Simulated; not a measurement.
**Run report: SrSi2, single-point calculation**

SrSi2 (6 atoms in the cell), computed with DFT PBE, scalar-relativistic, plane waves, PAW, no spin polarisation.

The structure derives from an entry of the Crystallography Open Database. Figures and captions count atoms from 1; the log counts them from 0 in places.

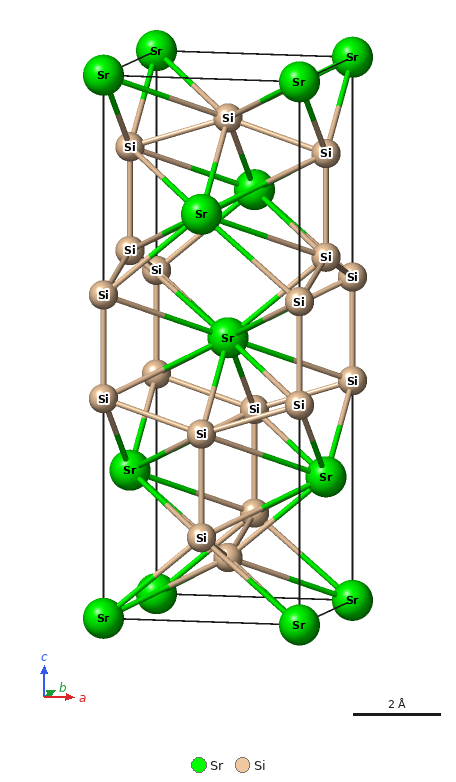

*The structure as given in the input (ball-and-stick view of the cell 2 times as large as that of the calculation, set on its symmetry axes, seen slightly off an axis).*

Near neighbours in the crystal (not all of them lie inside the picture): Sr has 12 Si at 3.04 to 3.52 Å; Si has 3 Si at 2.41 to 2.45 Å and 6 Sr at 3.04 to 3.52 Å.

### Summary

| quantity | value |
| --- | --- |
| outcome | converged |
| space group (tolerance 0.01 Å) | I4₁/amd (141) |
| electrons treated | 36 |
| free energy | −9633.2149 eV |
| Fermi energy | 8.038 eV |
| gap on the k-point mesh | none (metallic) |
| pressure | 2.55 GPa |
| largest force (length of the vector) | 1.195 eV/Å |
| hardware | 4 threads of Arm Neoverse N1, 90 GiB of memory available, shared host |
| wall time | 17 s (CPU time 66 s) |
| peak memory | 0.68 GiB |

### The input
```yaml
crystal:
  lattice:
    - [-2.3375302563, 2.3375302563, 6.3029165832]
    - [2.3375302563, -2.3375302563, 6.3029165832]
    - [2.3375302563, 2.3375302563, -6.3029165832]
  atoms:
    - { symbol: Sr, position: [0.0, 0.0, 0.0] }
    - { symbol: Sr, position: [0.75, 0.25, 0.5] }
    - { symbol: Si, position: [0.4046036475, 0.4046036475, 0.0] }
    - { symbol: Si, position: [0.1546036475, 0.6546036475, 0.5] }
    - { symbol: Si, position: [0.3453963525, 0.8453963525, 0.5] }
    - { symbol: Si, position: [0.5953963525, 0.5953963525, 0.0] }
basis:
  ecutwfc: 420
kpoints:
  mp_grid: { grid: [12, 12, 12] }
hamiltonian:
  xc: pbe
scf:
  occupations: { method: gaussian, width: 0.15 }
output:
  forces: true
  stress: true
  eigenvalues: true
```

Command:
```bash
dft run input.yaml --threads 4 --pin off --max-ram 8192MiB --backend cpu --events-out ev --progress --plain --runs-dir out
```

### The program's output
```
basis.fft_grid_basis auto: the FFT boxes are laid along the combinations [[1, 0, 1], [0, 1, 1], [0, 0, 1]] of the cell's own vectors, 4.675, 4.675 and 7.117 Å long. The dense box has 32×32×48 points. Along the cell's own vectors, as sized, it would have 48×48×48, 2.25 times as many. Of the 16 symmetry operations that the crystal satisfies within crystal.symmetry.tolerance (time reversal apart; of a slab, those that keep its plane) the dense box along the cell's own vectors carries 16, and the one as laid loses 12 of those. basis.fft_grid_basis: typed keeps the cell's own vectors: state it where this run's energies or levels are differenced outside the engine with another run's, or held beside a run that keeps those vectors.
Engine: dft, aarch64-unknown-linux-gnu
Pseudopotentials: kind: paw
Pseudopotential: Sr, paw, valence charge 10, recommended cutoff 420 eV (normal), Sr.paw
Pseudopotential: Si, paw, valence charge 4, recommended cutoff 420 eV (normal), Si.paw
Functional definition: PBE
  parameter kappa = 0.804
  parameter beta = 0.06672455060314922
  exchange = pbe_x(kappa = kappa, mu = beta*pi^2/3)
  correlation = pbe_c(beta = beta)
Crystal: 6 atoms, lattice volume = 137.758 Å³
Basis set: ecut = 420 eV, 2693 PW (Γ), FFT grids on a1+a3, a2+a3, a3, exchange–correlation on 64×64×96 points (8 copies of the dense FFT grid, shifted against one another)
Bands: 24, of which v1, the nominal top of the filled ones, is band 18 counted from 1 (17 counted from 0)
Symmetry: 16 space group operations
Space group: I41/amd (ITA 141), of the structure as read, at distance tolerance 5.2e-5 Å
k-points: 163 of 1728
Non-local potential: Sr, projectors of the file, l = 0: 3, l = 1: 2, l = 2: 2
Non-local potential: Si, projectors of the file, l = 0: 2, l = 1: 2, l = 2: 2
PAW form: soft (Blöchl's): semilocal exchange-correlation on the pseudo side does not see the compensation charge
PAW one-centre angular grid: Sr, 110 points (default); XC on 64 Gauss nodes
PAW one-centre angular grid: Si, 110 points (default); XC on 64 Gauss nodes
Initial density: superposition of atomic densities (neutral atoms: chi_scale 0, normalization atom), corrected by the library's trained network
Initial wavefunctions: pseudopotential atomic-orbital guess
Functional: x = pbe(κ = 0.804, μ = 0.2195149727645171), c = pbe(β = 0.06672455060314922)
SCF iter   1: F=—  HF=-9633.215206 eV  |F-HF|=—  |Δ(HF+E_count)|=         —  Δρ=1.88e-3  dr2=4.38e-3  ethr=1.77e-3  ⟨swp⟩=9.3  Hψ=25780  notcnv=0
preconditioner: auto → Kerker (q_TF=auto, 2.182 Å⁻¹)  [metal: Δε(μ)=0.014 eV  Ē_g=11.314 eV  σ=0.150 eV  W_gap=0.05  n_scr=32 (ndim 8)  ℏωp=17.9 eV  f_vac=0.000  D(μ)=2.61/eV (n_scr^D=10)]
SCF iter   2: F=—  HF=-9633.214847 eV  |F-HF|=—  |Δ(HF+E_count)|=   3.59e-4  Δρ=1.12e-3  dr2=1.95e-3  ethr=1.22e-5  ⟨swp⟩=2.2  Hψ=7708  notcnv=0  defer=1
SCF iter   3: F=—  HF=-9633.214929 eV  |F-HF|=—  |Δ(HF+E_count)|=   8.17e-5  Δρ=2.36e-4  dr2=5.96e-5  ethr=5.42e-6  ⟨swp⟩=2.7  Hψ=5954  notcnv=0  defer=1
SCF iter   4: F=—  HF=-9633.214924 eV  |F-HF|=—  |Δ(HF+E_count)|=   4.88e-6  Δρ=1.05e-4  dr2=1.21e-5  ethr=1.66e-7  ⟨swp⟩=2.2  Hψ=5093  notcnv=0  defer=1
SCF iter   5: F=—  HF=-9633.214926 eV  |F-HF|=—  |Δ(HF+E_count)|=   1.75e-6  Δρ=1.48e-5  dr2=4.12e-7  ethr=3.36e-8  ⟨swp⟩=2.7  Hψ=5812  notcnv=0  defer=1
SCF iter   6: F=-9633.214926 eV  HF=-9633.214926 eV  |F-HF|=2.05e-9  |Δ(HF+E_count)|=   1.98e-7  Δρ=3.86e-6  dr2=1.96e-8  ethr=2.78e-10  ⟨swp⟩=10.1  Hψ=22441  notcnv=0
SCF 1 converged in 6 iterations: F = -9633.214926 eV  dr2 = 1.96e-8
  greatest PAW one-centre occupation: 0.987 electrons in one spin orbital (limit 2), on the Sr atom at site 1 (counted from 0), in its partial waves of l = 0
SCF converged after 6 iterations
Free energy (F): -9633.214926 eV
Harris-Foulkes:  -9633.214926 eV  (|F-HF|=2.05e-9)
Internal energy: -9633.185682 eV  (E = F + TS)
E sigma→0 (E₀):  -9633.200304 eV
Entropy (-TS):   -0.029243 eV (-4.874 meV/atom)
Fermi energy:    8.037608 eV
--- Per-component energies (eV) ---
  E_band       = -138.287979
  E_kinetic    = 653.841883
  E_local      = -1358.584479  (includes V_loc(G=0)·N_el)
  E_nonlocal   = 507.260432
  E_hartree    = 331.359088
  E_xc         = -569.191378
  E_vxc        = -513.510593  (∫ρ·V_xc dr)
  E_paw        = -7439.355693  (= ΣΔE_a)
  E_vpaw       = -90.010850  (= ΣTr[D̂ρ^β])
  E_aug_tail   = 0.000025  (compensation charges beyond the density's cutoff)
  E_ewald      = -1758.515559
  E_smearing   = -0.029243  (= −TS)
  E_closure    = -0.000000  (closes the sum)
  Σ components = -9633.214926   (vs F -9633.214926, Δ=0.00e0)
--- Forces (eV/Å), atoms counted from 1 ---
  atom   1  Sr    -0.00000000     0.00000000    -0.00000000
  atom   2  Sr     0.00000000    -0.00000000     0.00000000
  atom   3  Si    -0.00000000    -0.00000000     1.19489198
  atom   4  Si     0.00000000     0.00000000     1.19489198
  atom   5  Si     0.00000000    -0.00000000    -1.19489198
  atom   6  Si     0.00000000     0.00000000    -1.19489198
  max |Σ_I F_I| component: 8.88e-16 eV/Å
--- Stress (GPa, compression-positive) ---
        0.195063       0.000000      -0.000000
        0.000000       0.195063      -0.000000
       -0.000000       0.000000       7.272518
  P = ⅓ Tr σ = 2.5542 GPa (25.542 kbar)
--- Band table (eV; the first three rows and the last of 163) ---
  k-point 0: bands = ["-26.8437", "-26.8114", "-9.1553", "-8.9434", "-8.9434", "-8.9097", "-8.9097", "-8.7946", "-2.6549", "-0.0545", "1.1801", "4.5401", "4.5401", "5.3842", "6.0724", "6.0724", "6.5113", "7.3917", "8.7452", "9.9462", "10.3553", "10.5764", "10.7732", "10.7732"]
  k-point 1: bands = ["-26.8428", "-26.8117", "-9.1483", "-8.9531", "-8.9466", "-8.9198", "-8.9134", "-8.7937", "-2.5705", "-0.0318", "1.1375", "4.0713", "4.2581", "5.8159", "5.9807", "6.1066", "6.9700", "7.3995", "8.8325", "9.8550", "10.0908", "10.1336", "10.6197", "10.9486"]
  k-point 2: bands = ["-26.8405", "-26.8127", "-9.1301", "-8.9782", "-8.9550", "-8.9447", "-8.9217", "-8.7939", "-2.3364", "0.0449", "0.9428", "3.4310", "3.9462", "5.3365", "6.1841", "6.9848", "7.2395", "7.8009", "9.1227", "9.1281", "9.2109", "10.3585", "10.3865", "11.0524"]
  k-point 162: bands = ["-26.8276", "-26.8276", "-8.9864", "-8.9864", "-8.9835", "-8.9835", "-8.8658", "-8.8658", "-1.7952", "-1.7952", "3.9130", "3.9130", "4.5232", "4.5232", "5.9788", "5.9788", "6.2638", "6.2638", "9.3487", "9.3487", "9.9942", "9.9942", "11.1449", "11.1449"]
```

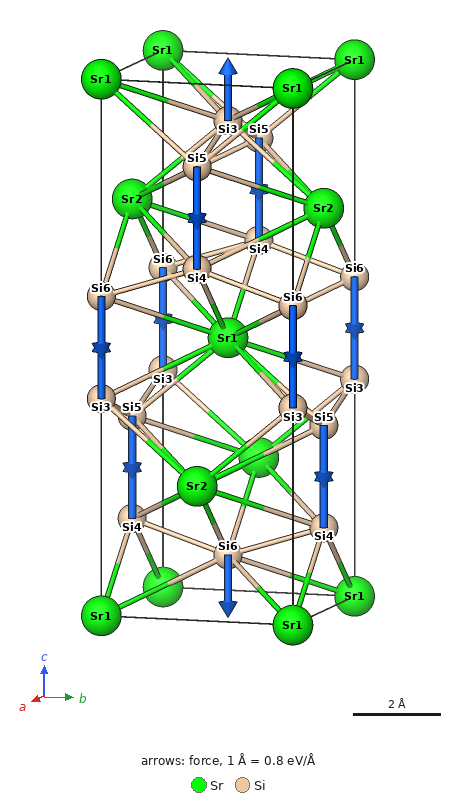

*Forces on the atoms as blue arrows (ball-and-stick view of the cell 2 times as large as that of the calculation, set on its symmetry axes, seen slightly off an axis; atoms are numbered from 1 in the order of the input).*

The largest act on all 4 Si atoms (1.19 eV/Å). The geometry is not a stationary point of this energy.
